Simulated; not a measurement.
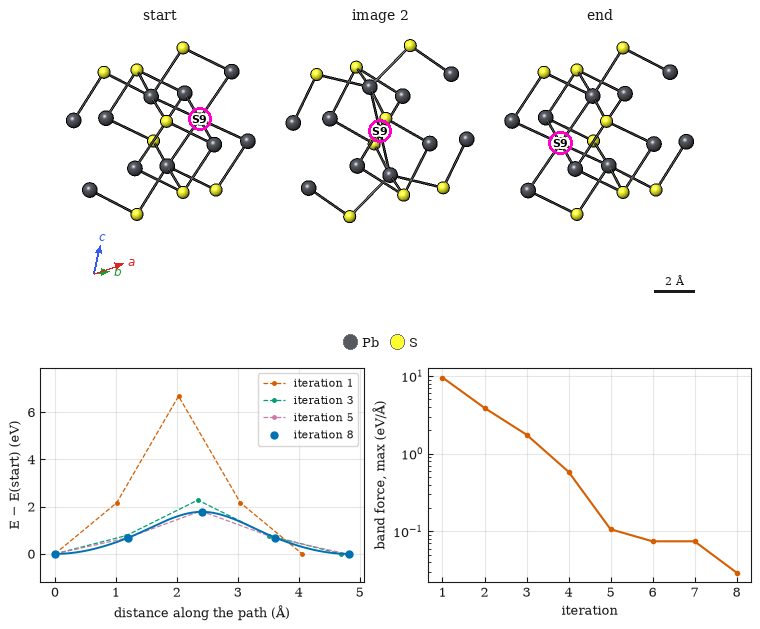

A search for the minimum-energy path of a defect cell of composition Pb8S7 with an S vacancy (15 atoms in the cell) by the nudged elastic band. Images are numbered from 0 (start) to 4 (end). The plot follows the band through its iterations. A ball-and-stick model of the atoms within 5.1 Å of the middle of the path, seen from a free direction. The moving atom is ringed, with any periodic copies. Bonds to atoms that aren't drawn are left out.

The calculation used DFT PBE+D3(BJ), scalar-relativistic, plane waves, PAW.

The input:
```yaml
crystal:
  lattice:
    - [8.3902637511, 0.0, 0.0]
    - [4.1951318755, 7.2661815529, 0.0]
    - [4.1951318755, 2.4220605176, 6.855971249]
  atoms:
    - { symbol: Pb, position: [0.5110348328, 0.5110348328, 0.4669005574] }
    - { symbol: Pb, position: [0.0058248071, 0.5162178679, 0.4721856565] }
    - { symbol: Pb, position: [0.5162178679, 0.0058248071, 0.4721856565] }
    - { symbol: Pb, position: [0.5161276971, 0.5161276971, 0.9618079625] }
    - { symbol: Pb, position: [0.005842794, 0.005842794, 0.4720985413] }
    - { symbol: Pb, position: [0.0059363908, 0.5161413842, 0.9617271111] }
    - { symbol: Pb, position: [0.5161413842, 0.0059363908, 0.9617271111] }
    - { symbol: Pb, position: [0.011013715, 0.011013715, 0.9669491683] }
    - { symbol: S, position: [0.2611794091, 0.7612185242, 0.7164235151] }
    - { symbol: S, position: [0.7612185242, 0.2611794091, 0.7164235151] }
    - { symbol: S, position: [0.761177902, 0.761177902, 0.2164558297] }
    - { symbol: S, position: [0.2611779049, 0.2611779049, 0.7164241431] }
    - { symbol: S, position: [0.2611873768, 0.7611790087, 0.2164548377] }
    - { symbol: S, position: [0.7611790087, 0.2611873768, 0.2164548377] }
    - { symbol: S, position: [0.2611411134, 0.2611411134, 0.2165793733] }
basis:
  ecutwfc: 420
kpoints:
  mp_grid: { grid: [6, 6, 4] }
hamiltonian:
  xc: pbe
  dispersion: d3bj
scf:
  occupations: { method: gaussian, width: 0.05 }
output:
  forces: true
neb:
  images: 3
  f_tol: 0.05
  max_iterations: 60
  order_check: false
  final_atoms:
    - { symbol: Pb, position: [0.5058247474, 0.5162180134, 0.4721854344] }
    - { symbol: Pb, position: [0.0110349862, 0.5110349862, 0.46690033] }
    - { symbol: Pb, position: [0.505842822, 0.005842822, 0.4720984316] }
    - { symbol: Pb, position: [0.5059361627, 0.5161415099, 0.9617273041] }
    - { symbol: Pb, position: [0.0162180134, 0.0058247474, 0.4721854344] }
    - { symbol: Pb, position: [0.0161276947, 0.5161276947, 0.9618080739] }
    - { symbol: Pb, position: [0.5110135558, 0.0110135558, 0.966949437] }
    - { symbol: Pb, position: [0.0161415099, 0.0059361627, 0.9617273041] }
    - { symbol: S, position: [-0.2388205892, 0.7612184573, 0.7164235637] }
    - { symbol: S, position: [0.7611779217, 0.2611779217, 0.7164241914] }
    - { symbol: S, position: [0.7611874337, 0.7611789904, 0.2164548268] }
    - { symbol: S, position: [0.2612184573, 0.2611794108, 0.7164235637] }
    - { symbol: S, position: [0.2611778852, 0.7611778852, 0.2164558097] }
    - { symbol: S, position: [0.7611411368, 0.2611411368, 0.2165792847] }
    - { symbol: S, position: [0.2611789904, 0.2611874337, 0.2164548268] }
  climbing: false
```

Run as
```bash
dft run input.yaml --threads 4 --pin off --max-ram 9216MiB --backend cpu --events-out ev --progress --plain --runs-dir out
```

Judge this run.

Answer. The run is converged, with reservations. The band converged in 8 iterations. The largest component of the band force went from 9.6 to 0.029 eV/Å. No image climbed, so unless symmetry puts the highest image on the saddle point, the true maximum along this path can be higher. The first iteration put the highest image at 6.68 eV. The two ends have the same energy, and the highest point, image 2, lies 1.78 eV above the start.

Limits of the set-up: the periodic images lie only 8.4 Å apart, so the values are limited by the cell's size.

The run took of the order of 40 core-minutes on a shared host.
